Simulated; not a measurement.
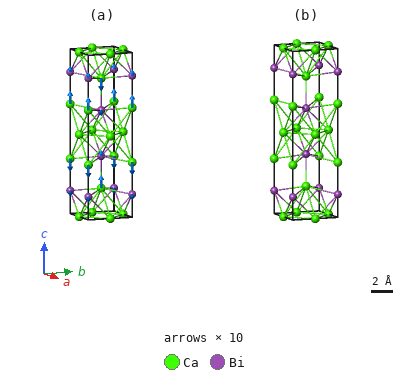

The structure of crystalline Ca$_{2}$Bi (set up in I4/mmm) before (left) and after (right) a relaxation, at one scale. The blue arrows give the displacements (the part carried along by the change of the cell is left out), 10 times their true length.

The picture is a ball-and-stick view of the conventional cell (2 times the calculation's cell), seen slightly off an axis. Lengths and directions refer to the drawn axes.

All numbers below come from DFT r2SCAN, scalar-relativistic, plane waves, PAW. Settings: plane-wave cutoff 500 eV; k-point mesh 10 × 10 × 10; occupations gaussian; smearing width 0.01 eV; no spin polarisation; cell and atoms relaxed; force threshold 0.005 eV/Å; at most 80 steps.

Question: Describe what moved and what it gained.

Answer: The largest moves relative to the cell, 0.13 Å, are those of Ca atoms. Largest moves by element: Ca 0.13 Å, Bi 0.06 Å. The volume changes by +7.8 %, with a = b 4.720 → 4.841 Å (+2.6 %), c 16.540 → 16.948 Å (+2.5 %). Some distances before and after: Ca–Ca 3.621 → 3.814 Å, Bi–Ca 3.365 → 3.482 Å, Ca–Ca 3.338 → 3.423 Å, Bi–Ca 3.306 → 3.346 Å. The space group stays I4/mmm (No. 139). After 3 accepted moves (4 points after the start) the energy has fallen by 33.3 meV per atom. The largest force component goes from 0.53 to 0.0012 eV/Å. The pressure goes from 2.93 to −0.01 GPa. At 1 point the geometry stayed and the basis and grid were re-selected for the new cell (energy shift of 0.4 meV per atom at most each time). The run took about 4 core-minutes on a shared host.
